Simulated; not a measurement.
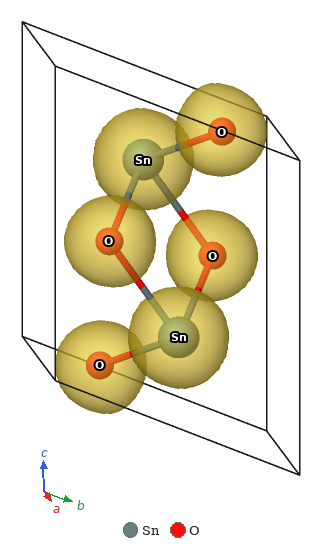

The picture shows: SnO$_{2}$. Isosurface of the valence pseudo-density at 0.8 e/Å³ (yellow), seen slightly off an axis. Sticks mark near contacts.

Space group P-1; a point of a scan over the structure, not its minimum; a cell that goes back to a database of computed crystals (as listed there, or changed since), not necessarily the ambient phase; not relaxed (largest force 0.7 eV/Å); PAW files of the earlier set (soft_1).

Level of theory: DFT PBE+D3(BJ), scalar-relativistic, plane waves, PAW.

Question: How is the density connected at this value?

Answer: At this value the density breaks into separate islands; it holds about 75 % of the electrons treated as valence (semicore included). It bridges none of the near contacts. It is pinched off along the sampled Sn–O (2.09 Å) and Sn–O (2.13 Å) contacts. On the grid the lowest density along these lines, outside the cores, is 0.62 e/Å³ (Sn–O, 2.09 Å) and 0.57 e/Å³ (Sn–O, 2.13 Å).

Time and hardware: the PBE+D3(BJ) single point behind this (6 atoms in its input) needed 16 s of wall time on 2 threads of AMD EPYC 7R43 (Zen 3), with a peak memory of 0.65 GiB. The host was shared, and the program was a development build.
